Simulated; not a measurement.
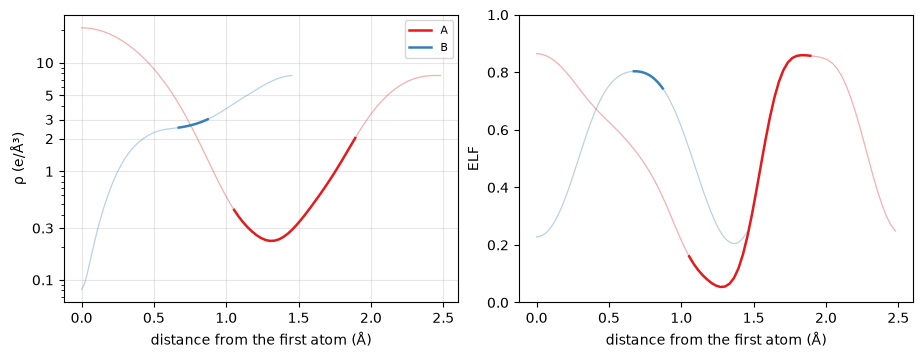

The picture shows: AgClO4. Valence charge density (pseudo) and electron localisation function along straight lines between neighbouring atoms. Thin, pale parts lie inside the atomic spheres.

Space group I-42m.

Method: DFT r2SCAN, scalar-relativistic, plane waves, PAW.

In a PAW calculation such maps are meaningful between the atoms, not at the nuclei.

Input file:

```
crystal:
  lattice:
    - [-2.4790552823, 2.4790552823, 3.3622157663]
    - [2.4790552823, -2.4790552823, 3.3622157663]
    - [2.4790552823, 2.4790552823, -3.3622157663]
  atoms:
    - { symbol: Ag, position: [0.5, 0.5, 0.0] }
    - { symbol: Cl, position: [0.0, 0.0, 0.0] }
    - { symbol: O, position: [0.2946834958, 0.2946834958, 0.3356118759] }
    - { symbol: O, position: [0.7053165042, 0.0409283801, 0.0] }
    - { symbol: O, position: [0.9590716199, 0.9590716199, 0.6643881241] }
    - { symbol: O, position: [0.0409283801, 0.7053165042, 0.0] }
basis:
  ecutwfc: 500
kpoints:
  mp_grid: { grid: [6, 6, 6] }
hamiltonian:
  xc: r2scan
scf:
  occupations: { method: fixed }
output:
  forces: true
  stress: true
  eigenvalues: true
  write_density: true
  write_potential: true
  elf: true
  volumetric_format: npy
relax:
  adjacent_minimum: "off"
  f_tol: 0.001
  max_steps: 60
  cell: { stress_tol: 0.01 }
```

Command:

```sh
dft run input.yaml --threads 4 --pin off --max-ram 10240MiB --backend cpu --events-out ev --progress --plain --runs-dir out
```

Below, planes, directions and counts refer to the conventional cell (a = 4.96 Å, b = 4.96 Å, c = 6.72 Å, α = 90.00°, β = 90.00°, γ = 90.00°).

The fields are those of the relaxed geometry.

> Which curve belongs to which contact (Ag–O and Cl–O)? The first atom named is at distance zero.

Curve A: Ag–O (2.48 Å): ρ at the midpoint is about 0.24 e/Å³; the ELF peaks at about 0.85 in the valence shell of O, 0.7 Å from its nucleus, and drops to about 0.05 between the two atoms: no shared electron pair shows on this line. Curve B: Cl–O (1.45 Å): ρ at the midpoint is about 2.6 e/Å³; the ELF peaks at about 0.80 between the atoms (a covalent bond).

Timing: the r2SCAN cell relaxation behind this (6 atoms in its input) took 16 s of wall time on 4 threads of Arm Neoverse V1, with a peak memory of 0.57 GiB. The host was shared with other jobs. The program was a development build.
